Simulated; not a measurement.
# HfS2: the cost of one run

Program: an electronic-structure code. Level of theory: DFT PBEsol, scalar-relativistic, plane waves, PAW. These are calculated values, not measurements.

3 further runs of the same task are left out: 3 set aside as unsound or not needed.

**1. The starting structure**

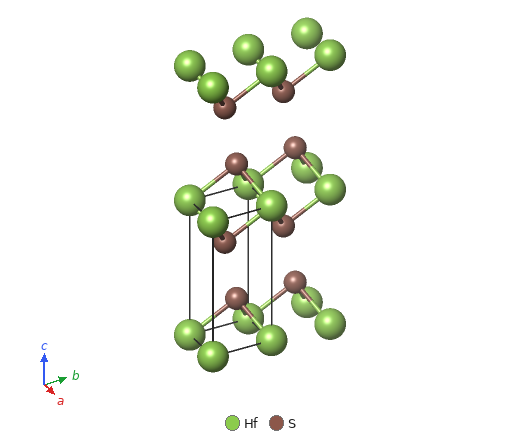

The starting structure, seen slightly off an axis (hafnium green, sulfur brown). 1×2×2 cells are drawn. Atoms on the faces are drawn again on the opposite ones.

Coordinates:

```xyz
3
Lattice="3.5924 0.0000 0.0000 -1.7962 3.1111 0.0000 0.0000 0.0000 5.9459" Properties=species:S:1:pos:R:3 pbc="T T T"
Hf    0.0000    0.0000    0.0000
S     1.7962    1.0370    4.4964
S     0.0000    2.0741    1.4495
```

It goes back to an entry of the Materials Project.

It is the result of an earlier relaxation at this level (volume 22.15 Å³/atom; gap on the mesh: 0.93 eV).

**2. The cell under 20 GPa**

What is minimised here is the enthalpy; the energy can go up as the cell is squeezed.

The input, input.yaml:

```yaml
crystal:
  lattice:
    - [3.5924311081, 0.0, 0.0]
    - [-1.796215554, 3.1111366009, 0.0]
    - [0.0, 0.0, 5.94592138]
  atoms:
    - { symbol: Hf, position: [0.0, 0.0, 0.0] }
    - { symbol: S, position: [0.6666666667, 0.3333333333, 0.7562194216] }
    - { symbol: S, position: [0.3333333333, 0.6666666667, 0.2437805784] }
basis:
  ecutwfc: 420
kpoints:
  mp_grid: { grid: [12, 12, 6] }
hamiltonian:
  xc: pbesol
scf:
  occupations: { method: fixed }
output:
  forces: true
  stress: true
  eigenvalues: true
relax:
  adjacent_minimum: "off"
  f_tol: 0.001
  max_steps: 60
  cell: { stress_tol: 0.02, p_target: 20.0 }
```

On the command line:

```console
dft run input.yaml --threads 1 --pin off --max-ram 3072MiB --backend cpu --events-out ev --progress --plain --runs-dir out
```

Q: Estimate wall time and peak memory on 1 thread of Intel Xeon Platinum 8488C (Sapphire Rapids), shared host.

About 45 s, with a peak of 0.5 GiB.
